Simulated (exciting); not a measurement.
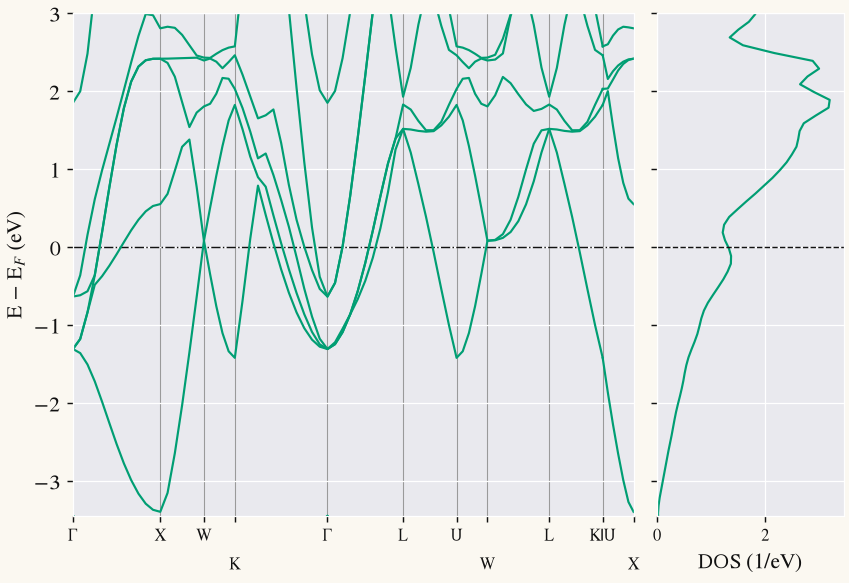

Band structure and density of states. Energies are counted from the Fermi level.

**What lattice type does the k path imply?**

A face-centred cubic lattice: the path Γ–X–W–K–Γ–L–U–W–L–K|U–X runs through the special points of its Brillouin zone.

Calculation on rocksalt ZrS, space group Fm-3m, 2 atoms in the primitive cell; cubic a = 5.250 Å.

Method: PBEsol, all-electron LAPW+lo, shipped species files, valence relativity iora*, no spin polarisation, no spin-orbit coupling, 9×9×9 k mesh, Fermi-Dirac smearing of 0.05 eV (exciting).

**Metal, semiconductor or insulator?**

A metal: 5 bands cross the Fermi level along this path.

**What is the density of states at the Fermi level?**

The density of states at the Fermi level is about 1.3 per eV and cell (mean within 0.25 eV), or 0.66 per atom.

Bands are joined in order of energy, so crossings between the computed points show as kinks or gaps.

The PBEsol band structure behind this (2 atoms in its input) took 55 s of wall time on one thread of Arm Neoverse V2. Launch command: `OMP_NUM_THREADS=1 exciting_smp`. The host was shared, so the time is rough.
